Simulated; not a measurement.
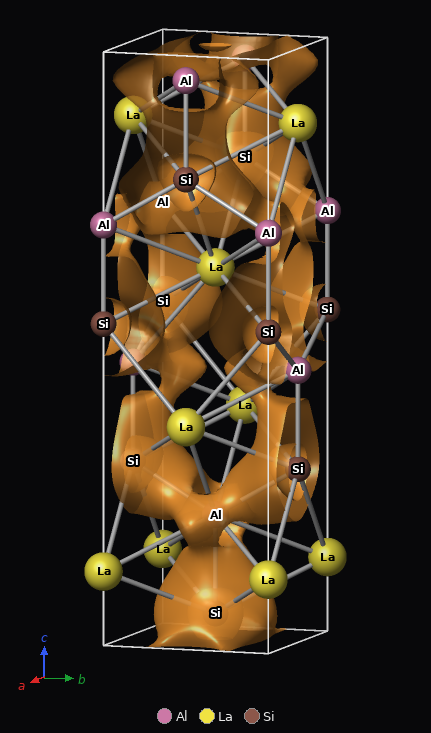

Figure 1: LaAlSi. Isosurface of the ELF at 0.6 (orange), seen slightly off an axis. Core shells and regions of very low density are left out. Sticks mark near contacts.

Space group I4₁md; a cell that goes back to a database of computed crystals (as listed there, or changed since), not necessarily the ambient phase.

Level of theory: DFT PBEsol, scalar-relativistic, plane waves, PAW.

In a PAW calculation such maps are meaningful between the atoms, not at the nuclei.

```
Al La Si
1.0
     4.27174    0.00000    0.00000
     0.00000    4.27174    0.00000
     0.00000    0.00000   14.61892
Al La Si
4 4 4
Direct
  0.50000 0.50000 0.20837
  0.00000 0.00000 0.70837
  0.50000 0.00000 0.45837
  0.00000 0.50000 0.95837
  0.00000 0.50000 0.37479
  0.50000 0.00000 0.87479
  0.00000 0.00000 0.12479
  0.50000 0.50000 0.62479
  0.50000 0.00000 0.29184
  0.00000 0.50000 0.79184
  0.50000 0.50000 0.04184
  0.00000 0.00000 0.54184
```

Q: Identify the bonds, lone pairs and shells in this picture.

A: The surface consists of one network that runs through the whole crystal, counted in one cell of 12 atoms. Any copies at cell faces, edges or corners count once. Profiles from the grid: Al–Si (2.43 Å): the ELF peaks at about 0.85 between the atoms. La–Al (3.24 Å): the ELF peaks at about 0.50 in the valence shell of Al, 1.1 Å from its nucleus, and drops to about 0.15 between the two atoms: no shared electron pair shows on this line.

Q: Does the calculation make it a metal, or give it a gap?

A: It is gapless in this calculation (a metal or semimetal).

Cost: the PBEsol cell relaxation behind this (6 atoms in its input) took 39 s of wall time on 8 threads of Arm Neoverse V2, with a peak memory of 0.75 GiB. The command was `dft run input.yaml --threads 8 --pin off --max-ram 14336MiB --backend cpu --events-out ev --progress --plain --runs-dir out`. The host was shared, so the time is rough. The program was a development build.
